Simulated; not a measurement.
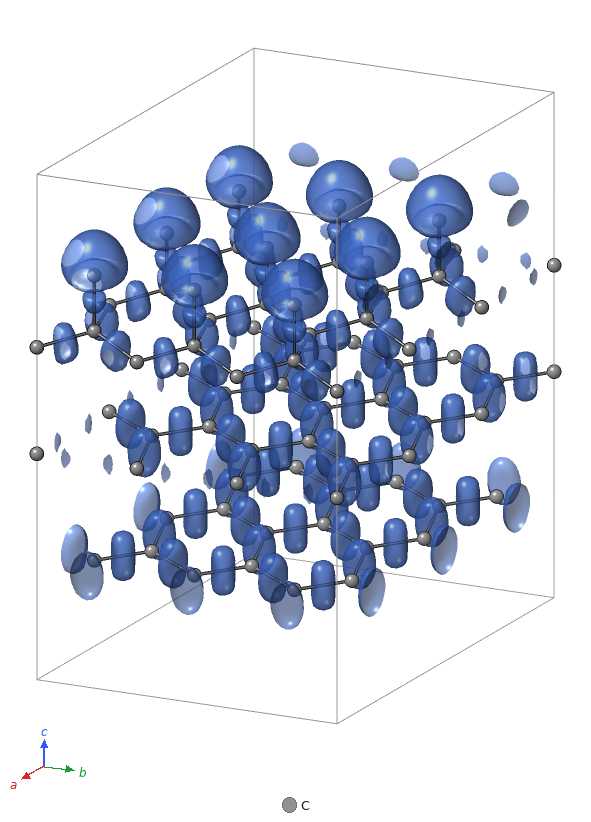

*C (slab). Isosurface of the ELF at 0.8 (blue), seen at an oblique angle. Core shells and regions of very low density are left out. Sticks mark near contacts.*

The program warned that a starting moment wasn't kept; spin-polarised, but the moments vanished.

Level of theory: DFT PBE+D3(BJ), scalar-relativistic, plane waves, PAW.

In a PAW calculation such maps are meaningful between the atoms, not at the nuclei.

Where are the electrons localised?

The surface consists of ten regions between bonded C–C atoms and one lobe on C, pointing away from the bonds (lone pairs), counted in one cell of 7 atoms. Counts are for one cell; the picture repeats the cell along the surface.

Values along the shortest contacts:
C–C (1.42 Å): the ELF peaks at about 0.95 between the atoms. C–C (1.61 Å): the ELF peaks at about 0.90 between the atoms.

Does the calculation give a band gap?

It has no gap at the Fermi level at this level of theory.

The PBE+D3(BJ) relaxation behind this (7 atoms in its input) took 4.5 min on one thread of Arm Neoverse N1, with a peak memory of 0.41 GiB. Command: `dft run input.yaml --threads 1 --pin off --max-ram 2560MiB --backend cpu --events-out ev --progress --plain --runs-dir out`. The host was shared, and the program was a development build.
